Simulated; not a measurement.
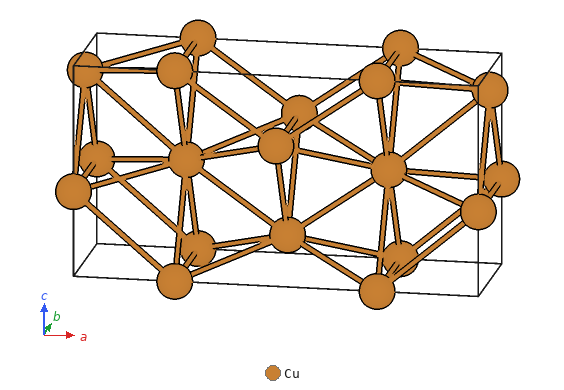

The figure gives a ball-and-stick picture of the atoms, viewed slightly off an axis. The lines enclose the conventional unit cell; boundary atoms appear with their images.

The cell is given by a = 8.24 Å, b = 2.52 Å, c = 4.36 Å, α = 90.00°, β = 90.00°, γ = 90.00°.

Q: Determine the atoms per cell.

A: 8 (copper), counting shared atoms by their share.

Q: Lattice type?

A: Base-centred orthorhombic.

Q: Determine the space group.

A: Amm2 (No. 38), with Cu on 4c, Cu on 2a and Cu on 2b.

It goes back to a structure listed in the Materials Project. The cell was then strained or its atoms displaced on purpose. It was run through an electronic-structure code as a DFT input.

Run time: the PBEsol single point behind this took 50 s of wall time on 2 threads of Intel Xeon Platinum 8259CL (Skylake/Cascade Lake). Shared host; development build.
